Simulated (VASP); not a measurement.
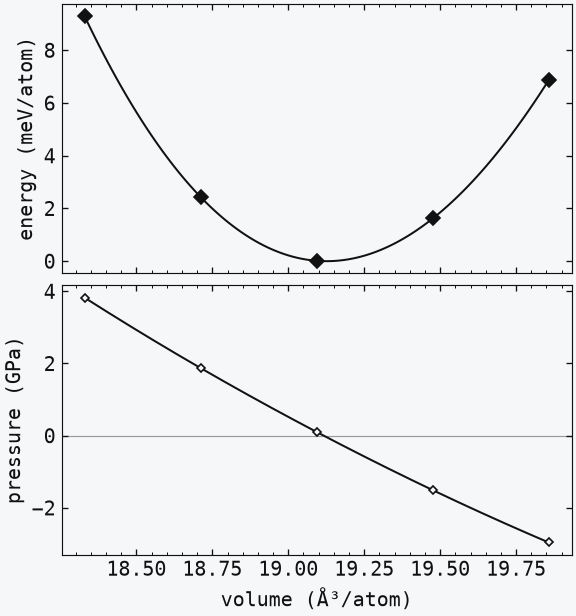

Computed with VASP 6.6.1: plane-wave DFT, no spin polarisation; energies at scaled volumes of the given cell, shape and fractions fixed, counted from the fit's minimum, third-order Birch-Murnaghan fit. Level: r2SCAN.

k mesh 8×8×8; occupations Gaussian; smearing width 0.02 eV; potentials VASP PAW PBE potentials, recommended; wave cutoff 520 eV.

Cell as given: a = 4.473 Å, b = 4.473 Å, c = 4.473 Å, α = 125.42°, β = 125.42°, γ = 80.84°; 3 atoms.

Figure. Energy and pressure against volume for SrC₂, space group I4/mmm (No. 139).

A third-order Birch–Murnaghan fit gives V0 = 19.13 Å³/atom, B0 = 83.7 GPa and B′ = 3.9. The energy is 9.28 meV/atom at volume 18.33 Å³/atom and 6.86 meV/atom at 19.86 Å³/atom; the lowest computed point is at volume 19.09 Å³/atom (0.01 meV/atom). The pressure falls from 3.82 GPa at volume 18.33 Å³/atom to −2.96 GPa at 19.86 Å³/atom, and changes sign near 19.12 Å³/atom.

Caveats: the atomic fractions, and in a volume scan the shape, are frozen while scaling, which makes layered, chain and framework solids too stiff.

Timing: 6 timed runs behind this (r2SCAN equation of state; inputs of 3 atoms) took 93 s to 8.8 min of wall time each (median 1.8 min), on one MPI rank of Intel Xeon 6975P-C (Granite Rapids). Launch command: `mpirun -np 1 vasp_std > vasp.out`. The hosts were shared with other jobs, which can slow a run.
